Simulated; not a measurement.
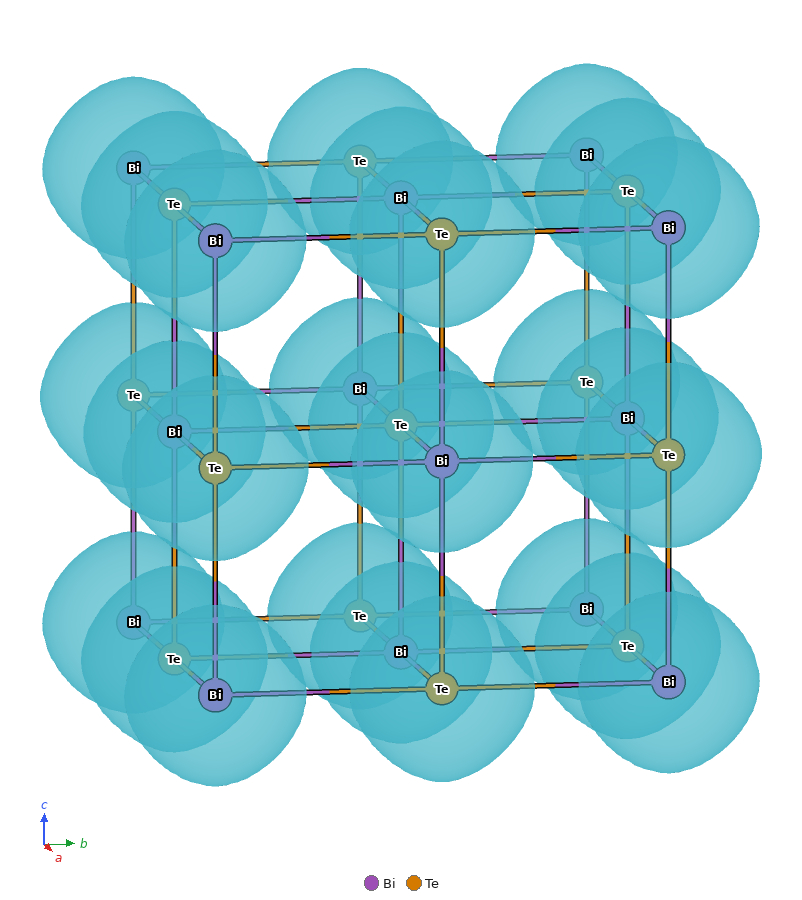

Figure. BiTe. Isosurface of the valence pseudo-density at 0.3 e/Å³ (cyan), seen slightly off an axis. Sticks mark near contacts.

Space group Fm-3m; computed without spin polarisation.

Method: DFT PBEsol, scalar-relativistic, plane waves, PAW.

Core electrons are frozen (PAW), and the valence fields are smoothed inside the atomic spheres.

What does this surface tell about the bonding?

At this value the density breaks into separate islands; it holds about 80 % of the electrons treated as valence (semicore included). It bridges none of the near contacts. It is pinched off along the sampled Bi–Te (3.23 Å) contacts. On the grid the lowest density along these lines, outside the cores, is 0.21 e/Å³ (Bi–Te, 3.23 Å).

Does the calculation give a band gap?

It has no gap at the Fermi level in this calculation.

Time and hardware: a run of the PBEsol single point behind this (2 atoms in its input) took 4.4 s of wall time on one thread of Intel Xeon 6975P-C (Granite Rapids), with a peak memory of 0.48 GiB. The host was shared with other jobs. The program was a development build.
